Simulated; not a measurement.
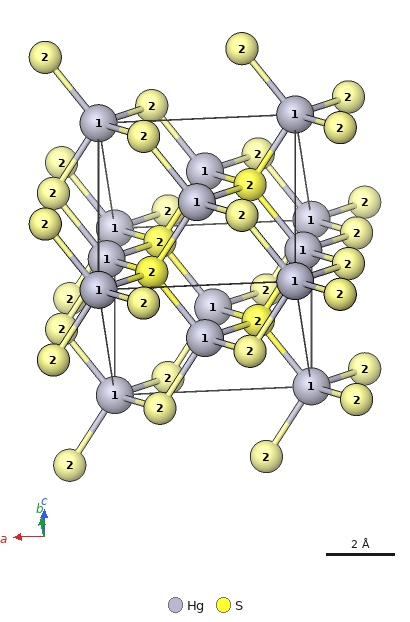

Figure 1. The structure (ball-and-stick view of the cell 4 times as large as that of the calculation, set on its symmetry axes, seen at an oblique angle; neighbours outside the cell are drawn fainter; atoms are numbered from 1 in the order of the input). An atom can appear more than once, as a periodic image.

Single-point calculation of HgS

HgS (2 atoms in the cell), computed with DFT, PBE, all-electron LAPW.

The structure derives from an entry of the Crystallography Open Database. The run did not end well. Figures and captions count atoms from 1; the log counts them from 0 in places.

## The input
```yaml
crystal:
  lattice:
    - [0.0, 2.929, 2.929]
    - [2.929, 0.0, 2.929]
    - [2.929, 2.929, 0.0]
  atoms:
    - { symbol: Hg, position: [0.0, 0.0, 0.0] }
    - { symbol: S, position: [0.75, 0.75, 0.75] }
kpoints:
  mp_grid: { grid: [8, 8, 8] }
scf:
  occupations: { method: fermi_dirac, width: 0.02 }
  algorithm: direct_min
  lower_state_search: full
hamiltonian:
  xc: pbe
  pseudopotentials: { kind: all_electron, lapw: { basis_error: 0.001 } }
output:
  forces: true
  stress: true
  eigenvalues: true
basis:
  ecutwfc: 180
```

Run on 1 thread of AMD EPYC (Zen 3), 32 GiB of memory available, shared host.

Launched with:
```bash
dft run input.yaml --threads 1 --pin off --max-ram 2048MiB --backend cpu --events-out ev --progress --plain --runs-dir out
```

## The program's output
```
LAPW: plane waves up to 6.873 Å⁻¹, error target 1.0e-3 eV per atom; small_component_spin mean_spin; the cutoff is typed (target and bands ask for 248.1 eV, largest radius times wave number 9.9, largest estimated error of a free atom 7.9e-3 eV); S in spheres of 1.093 Å, 14 of its electrons in bands, Dirac shells []; Hg in spheres of 1.444 Å, 44 of its electrons in bands, Dirac shells [] (how accurate: hamiltonian.pseudopotentials.lapw.basis_error, Limitations)
the run goes by scf.lower_state_search full: where its kind and settings allow, a search for a lower-energy state can add stability tests and further SCF calculations, which can take many times as long as the SCF (see the manual's entry of the key); standard usually adds fewer, off none
Engine: dft, x86_64-unknown-linux-gnu
Pseudopotentials: kind: all_electron
Pseudopotential: Hg, LAPW, valence charge 44, lapw/all_electron/scalar/gaussian/Hg, Koelling and Harmon's equation, gaussian nucleus
Pseudopotential: S, LAPW, valence charge 14, lapw/all_electron/scalar/gaussian/S, Koelling and Harmon's equation, gaussian nucleus
Functional definition: PBE
  parameter kappa = 0.804
  parameter beta = 0.06672455060314922
  exchange = pbe_x(kappa = kappa, mu = beta*pi^2/3)
  correlation = pbe_c(beta = beta)
Crystal: 2 atoms, lattice volume = 50.256 Å³
Basis set: ecut = 180 eV, 283 PW (Γ), exchange–correlation at level 2
Bands: 35, of which v1, the nominal top of the filled ones, is band 29 counted from 1 (28 counted from 0)
Symmetry: 24 space group operations
Space group: F-43m (ITA 216), of the structure as read, at distance tolerance 3.7e-5 Å
k-points: 29 of 512 (time reversal used)
Non-local potential: Hg, projectors of the file, none
Non-local potential: S, projectors of the file, none
Initial density: superposition of atomic densities (chi_scale 0.1, normalization cell, long waves kept (reshape's long-wave potential 0.00 eV rms))
Initial wavefunctions: plane waves of lowest kinetic energy (no species holds an atomic orbital)
Functional: x = pbe(κ = 0.804, μ = 0.2195149727645171), c = pbe(β = 0.06672455060314922)
iter 1 solved again at ethr=1.92e-3 eV; its pass at ethr=1.00e-1 eV (dr2=1.11e0 eV) is discarded
SCF iter   1: F=—  HF=-544693.223280 eV  |F-HF|=—  |Δ(HF+E_count)|=         —  Δρ=3.36e-2  dr2=1.12e0  ethr=1.92e-3  ⟨swp⟩=2.0  Hψ=6283  notcnv=0
preconditioner: auto → none  [insulator: Δε(μ)=0.930 eV  Ē_g=12.759 eV  σ=0.020 eV  W_gap=0.67  n_scr=14 (ndim 8)  ℏωp=22.2 eV  f_vac=0.299  D(μ)=0.13/eV (n_scr^D=0)  ε∞_Penn≈4.0]
iter 2 solved again at ethr=4.37e-5 eV; its pass at ethr=1.92e-3 eV (dr2=2.53e-2 eV) is discarded
SCF iter   2: F=—  HF=-544692.831910 eV  |F-HF|=—  |Δ(HF+E_count)|=   3.91e-1  Δρ=5.83e-3  dr2=2.53e-2  ethr=4.37e-5  ⟨swp⟩=2.0  Hψ=5353  notcnv=0
SCF iter   3: F=—  HF=-544692.772902 eV  |F-HF|=—  |Δ(HF+E_count)|=   5.90e-2  Δρ=8.37e-4  dr2=5.96e-4  ethr=4.37e-5  ⟨swp⟩=2.5  Hψ=3127  notcnv=0
SCF iter   4: F=—  HF=-544692.771763 eV  |F-HF|=—  |Δ(HF+E_count)|=         —  Δρ=8.19e-5  dr2=7.13e-6  ethr=1.03e-6  ⟨swp⟩=2.1  Hψ=2997  notcnv=0
the basis was enlarged: its passes take 143.1 KiB over the memory plan, 1 of 1 planned eigensolver slots
SCF iter   5: F=-544692.771760 eV  HF=-544692.771760 eV  |F-HF|=7.79e-8  |Δ(HF+E_count)|=   3.82e-6  Δρ=3.93e-6  dr2=1.20e-8  ethr=1.23e-8  ⟨swp⟩=2.7  Hψ=2960  notcnv=0
SCF iter   6: F=—  HF=-544692.771760 eV  |F-HF|=—  |Δ(HF+E_count)|=   2.05e-8  Δρ=4.26e-6  dr2=1.44e-8  ethr=2.07e-11  ⟨swp⟩=4.0  Hψ=3857  notcnv=0
SCF iter   7: F=-544692.771760 eV  HF=-544692.771760 eV  |F-HF|=6.87e-9  |Δ(HF+E_count)|=   2.43e-8  Δρ=5.29e-7  dr2=1.85e-10  ethr=2.07e-11  ⟨swp⟩=3.0  Hψ=3205  notcnv=0
SCF 1 converged in 7 iterations: F = -544692.771760 eV  dr2 = 1.85e-10
Symmetry: 1 space group operations
k-points: 260 of 512 (time reversal used)
Initial density: read from a saved state, or passed on in memory by an earlier SCF of this step, an earlier step, the calling program or the single point that the run made first
WARN: Davidson cushion dropped: with the persistent Ritz cushion the entry's largest phase would hold 2.01 GiB against the 2.00 GiB of host memory that it is held to; no solve now takes extra bands over from the last
iter 1 solved again at ethr=9.60e-9 eV; its pass at ethr=1.00e-1 eV (dr2=5.57e-6 eV) is discarded
SCF iter   1: F=—  HF=-544692.771760 eV  |F-HF|=—  |Δ(HF+E_count)|=         —  Δρ=5.22e-7  dr2=1.86e-10  ethr=9.60e-9  ⟨swp⟩=8.9  Hψ=76908  notcnv=7
the basis was enlarged: its passes take 143.1 KiB over the memory plan, 1 of 1 planned eigensolver slots
preconditioner: auto → none  [insulator: Δε(μ)=0.797 eV  Ē_g=13.182 eV  σ=0.020 eV  W_gap=0.67  n_scr=14 (ndim 8)  ℏωp=22.2 eV  f_vac=0.304  D(μ)=0.13/eV (n_scr^D=0)  ε∞_Penn≈3.8]
```

## What the run reported

| quantity | value |
| --- | --- |
| outcome | stopped at the time limit |
| space group (tolerance 0.01 Å) | F-43m (216) |
| wall time | 2.2 min |
| peak memory | 1.1 GiB |

## What went wrong

Settings chosen away from the usual ones: scf.algorithm = "direct_min", scf.lower_state_search = "full". The run was cut off by its time limit, so the output is incomplete.
